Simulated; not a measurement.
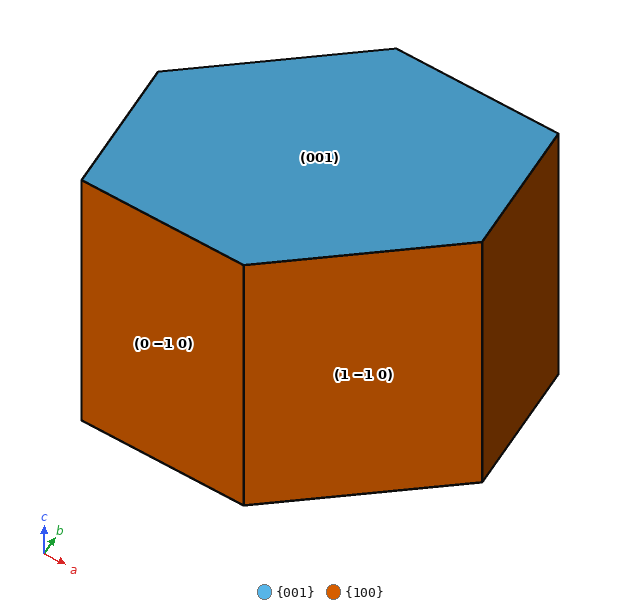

WN2, space group P-6m2 (No. 187), a = 2.896 Å, b = 2.896 Å, c = 3.889 Å, α = 90.00°, β = 90.00°, γ = 120.00°. Crystal habit computed by the BFDH rule (growth rate of a face proportional to 1/d, systematic absences taken into account). This is a geometric estimate, not an energy calculation. The structure is the input geometry of an electronic-structure calculation and need not be at equilibrium. Forms under 0.4 % of the area are left out. Forms are taken in the Laue class: a face and its opposite count as one form.

Question: How many faces does the whole crystal have, by form?

Answer: 8 faces: 6 of {100} and 2 of {001}.

Question: Which form makes up most of the surface, and how much?

Answer: {100}, with 6 faces and about 56 % of the area; its spacing is d = 2.508 Å.

Question: List the forms with their spacings and shares.

Answer:
| form | faces | d (Å) | share of area (%) |
| --- | --- | --- | --- |
| {100} | 6 | 2.508 | 56.3 |
| {001} | 2 | 3.889 | 43.7 |

Timing: the PBEsol single point behind this (3 atoms in its input) took 2.4 s (wall time) on 2 threads of Arm Neoverse V1, with a peak memory of 0.33 GiB. The host was shared, so the time is rough. The program was a development build.
